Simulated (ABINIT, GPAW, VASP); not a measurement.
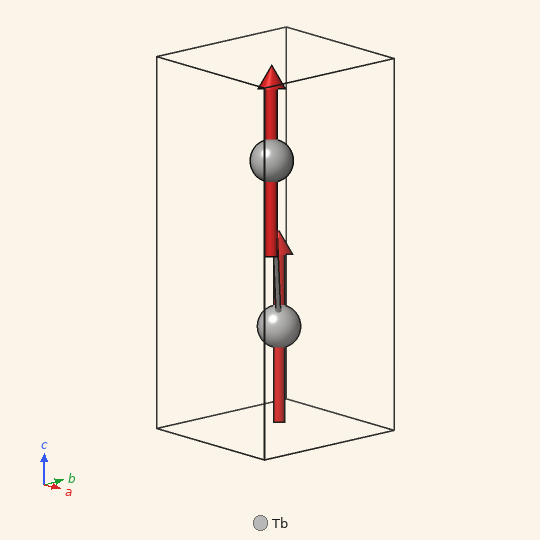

Tb, hexagonal close-packed (Mg type), space group P6₃/mmc (No. 194), a = 3.601 Å, b = 3.601 Å, c = 5.694 Å, α = 90.00°, β = 90.00°, γ = 120.00°. The run's cell of 2 atoms, with the site moments from GPAW (PAW data 1.2.1) as arrows (above 0.25 μB; red up, blue down). The cell is a structure as deposited in the Crystallography Open Database.

One fixed geometry in three programs or potential sets. Alike in all runs: functional PBE; k mesh 9 × 9 × 5 on the run's cell of 2 atoms; occupations fermi-dirac, width 0.05 eV; collinear spin, ferromagnetic start; no spin-orbit coupling. All runs are metallic.

```tsv
program	pressure (GPa)	net moment (μB per cell of 2)
ABINIT (JTH PAW PBE v2.0)	?	?
GPAW (PAW data 1.2.1)	0.1	12.07
VASP (PBE potentials, release 64 Tb)	0.2	12.14
```

**Estimate the row of ABINIT (JTH PAW PBE v2.0).**

A pressure of 1.1 GPa and a moment of 12.68 μB. The other rows span 0.1 to 0.2 GPa and 12.07 to 12.14 μB.

**Is this cell larger or smaller than the equilibrium cell of this functional?**

Smaller: all pressures given are positive (0.1 to 1.1 GPa), so its volume would grow, by the pressure over the bulk modulus to first order.

Plane-wave pressures hold the error of each finite cutoff. Each run keeps the magnetic state that it reached from a ferromagnetic start.

Notes on single rows: GPAW (PAW data 1.2.1): one-centre terms of the f shell are cut off.

Caveat: semilocal functionals without U treat localised f shells poorly, and where the shell is open runs can settle in different occupations.

Wall times with 2 atoms in the input: PBE single point in GPAW, 5.7 min on one thread of Arm Neoverse V2. The times give a sense of scale. The hosts were shared, so the times are rough.
